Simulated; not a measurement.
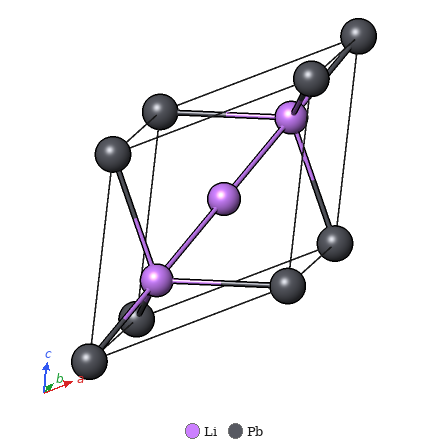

System: Li₃Pb, space group Fm-3m (No. 225). The picture shows the cell.

The given structure:
```xyz
4
Lattice="0.0000 3.3127 3.3127 3.3127 0.0000 3.3127 3.3127 3.3127 0.0000" Properties=species:S:1:pos:R:3 pbc="T T T"
Li    3.3127    3.3127    3.3127
Li    1.6564    1.6564    1.6564
Li    4.9691    4.9691    4.9691
Pb    0.0000    0.0000    0.0000
```

One of the inputs:
```
crystal:
  lattice:
    - [0.0, 3.3127433103, 3.3127433103]
    - [3.3127433103, 0.0, 3.3127433103]
    - [3.3127433103, 3.3127433103, 0.0]
  atoms:
    - { symbol: Li, position: [0.5, 0.5, 0.5] }
    - { symbol: Li, position: [0.25, 0.25, 0.25] }
    - { symbol: Li, position: [0.75, 0.75, 0.75] }
    - { symbol: Pb, position: [0.0, 0.0, 0.0] }
basis:
  ecutwfc: 420
kpoints:
  mp_grid: { grid: [12, 12, 12] }
hamiltonian:
  xc: pbesol
scf:
  occupations: { method: fermi_dirac, width: 0.15 }
output:
  eigenvalues: true
phonons:
  method: dfpt
  eigenvectors: true
```

Launched with:
```bash
dft run input.yaml --threads 1 --pin off --max-ram 3072MiB --backend cpu --events-out ev --progress --plain --runs-dir out
```

Method: mode Grüneisen parameters, minus d ln(frequency) over d ln(volume), from cells at 0.98 and 1.02 times the rest volume with shape and atoms relaxed, modes matched by rank; plane waves with PAW datasets, Γ-centred k mesh. Level: PBEsol, no spin polarisation.

```csv
setting,value
wave cutoff,420 eV
k mesh,12×12×12
occupations,Fermi–Dirac
smearing width,0.15 eV
phonon method,linear response
q mesh,1×1×1
```

Predict the mode Grüneisen parameters against frequency.

They run from 1.13 to 1.51; none is negative, so every mode shown stiffens under compression.

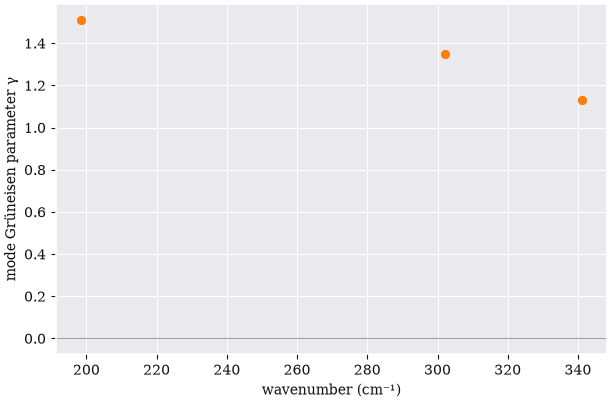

Caveats: metal sensitive to the k mesh.

Wall time of the runs: PBEsol single point (2 runs, 4 atoms), 4 s each; PBEsol cell relaxation (4 atoms), 15 s; PBEsol phonon run (3 runs), 59 to 60 s each. They ran on one thread of Arm Neoverse V2. The times give a sense of scale, and aren't a controlled comparison. The hosts were shared, and the program was a development build.
